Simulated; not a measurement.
System: BaZn$_{2}$P$_{2}$.

```yaml
crystal:
  lattice:
    - [4.07609, 0.00000, 0.00000]
    - [0.00000, 4.07609, 0.00000]
    - [0.00000, 0.00000, 13.41589]
  atoms:
    - { symbol: Ba, position: [0.00000, 0.00000, 0.00000] }
    - { symbol: Ba, position: [0.50000, 0.50000, 0.50000] }
    - { symbol: P, position: [0.00000, 0.00000, 0.36070] }
    - { symbol: P, position: [0.50000, 0.50000, 0.86070] }
    - { symbol: P, position: [0.00000, 0.00000, 0.63930] }
    - { symbol: P, position: [0.50000, 0.50000, 0.13930] }
    - { symbol: Zn, position: [0.00000, 0.50000, 0.25000] }
    - { symbol: Zn, position: [0.50000, 0.00000, 0.75000] }
    - { symbol: Zn, position: [0.50000, 0.00000, 0.25000] }
    - { symbol: Zn, position: [0.00000, 0.50000, 0.75000] }
```

Space group I4/mmm; computed pressure about −2 GPa in this cell.

Level of theory: DFT, PAW plane waves, PBE, spin-orbit.

Question: What can the converged electron localisation function tell about the bonding?

Answer: Zn–P (2.52 Å): the ELF peaks at about 0.80 in the valence shell of P, 0.9 Å from its nucleus, and is about 0.55 at the midpoint.

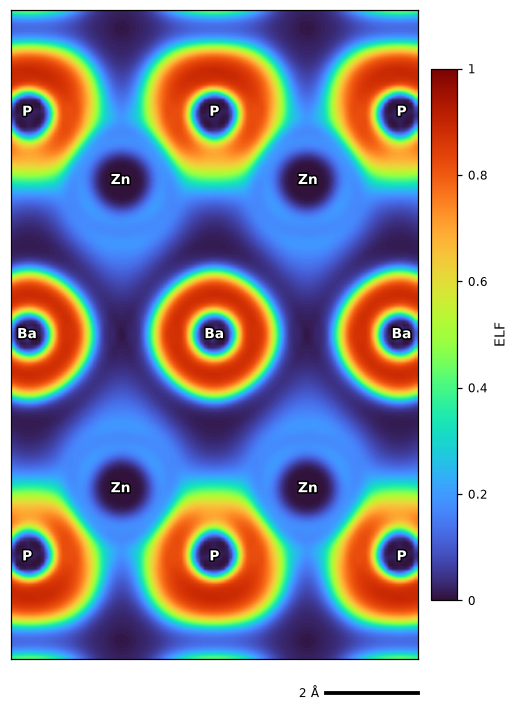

Computed electron localisation function on the (010) plane of the conventional cell. 

In a PAW calculation such maps are meaningful between the atoms, not at the nuclei.

Cost: the run behind this (5 atoms in its input) took 72 s (wall time) on 2 threads (processor not recorded). The program was a development build.
